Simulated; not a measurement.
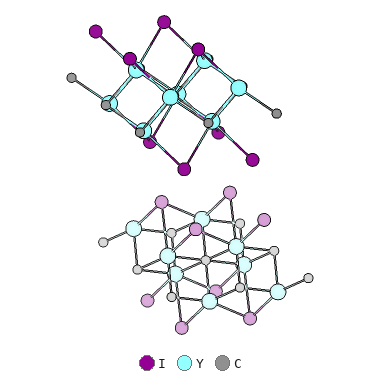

The system is a bilayer of two Y₂CI₂ sheets, the upper one turned by 180 degrees about the normal (10 atoms in the cell); the picture shows the structure at the first grid point; the lower layer is drawn fainter. The upper layer of a bilayer is slid over the lower one; relaxed at each slide: nothing; the origin of the map has I6 above I5; the distance between the facing planes is held at 3.98 Å. Places are given modulo a cell vector. The map is drawn in real space over the plane of the slide. The grid has 6 × 6 points; 7 points were computed and 29 follow by symmetry. Energies are in mJ/m², from the lowest grid point. At a held distance the lowest stacking need not be the one that binds best once the distance relaxes. Level of theory: DFT PBE+D3(BJ), scalar-relativistic, plane waves, PAW. Settings: cutoff 420 eV, k-mesh 9×9×1, gaussian smearing 0.05 eV, no spin polarisation.

Its coordinates:

```xyz
10
Lattice="3.8328 0.0000 0.0000 -1.9164 3.3193 0.0000 0.0000 0.0000 31.3601" Properties=species:S:1:pos:R:3 pbc="T T T"
I     0.0000    2.2129    4.5000
Y     1.9164    1.1064    6.6588
C     0.0000    0.0000    7.9650
Y     0.0000    2.2129    9.2713
I     1.9164    1.1064   11.4301
I     1.9164    1.1064   15.4101
Y     0.0000    2.2129   17.5688
C     1.9164    3.3193   18.8751
Y     1.9164    1.1064   20.1813
I     0.0000    2.2129   22.3401
```

Range: slide of the upper layer along the first cell vector from 0.000 to 0.833; slide of the upper layer along the second cell vector from 0.000 to 0.833.

> What landscape does the calculation give?

The lowest grid point is at (2/6, 4/6) of the cell vectors; the map holds 2 wells of about this depth. The highest grid point, (0/6, 0/6) of the cell vectors, lies 39.9 mJ/m² above the lowest. On the interpolated surface the easiest way out of the lowest well to a well of about the same depth near (4/6, 2/6) of the cell vectors passes a barrier of about 4 mJ/m². Facing atoms of the upper layer at the lowest point: I above C of a deeper plane, the Y behind them above I; at the highest: I above I, the Y behind them above Y.

```csv
"second ↓, first →",0/6,1/6,2/6,3/6,4/6,5/6
5/6,30.8,17.2,4.1,4.1,17.2,30.8
4/6,12.8,4.1,0.0,4.1,12.8,17.2
3/6,4.0,4.1,4.1,4.0,4.1,4.1
2/6,12.8,17.2,12.8,4.1,0.0,4.1
1/6,30.8,30.8,17.2,4.1,4.1,17.2
0/6,39.9,30.8,12.8,4.0,12.8,30.8
```

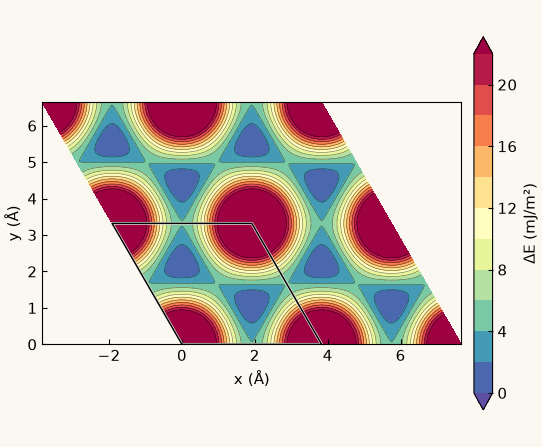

The picture shows filled contours, the outline of one cell of the 2 × 2 shown, one colour for all values above the top of the scale. Between grid points the surface is interpolated.

The whole map (7 points run) took 5.7 min on 1 thread of Intel(R) Xeon(R) 6975P-C (Granite Rapids), on a shared host.
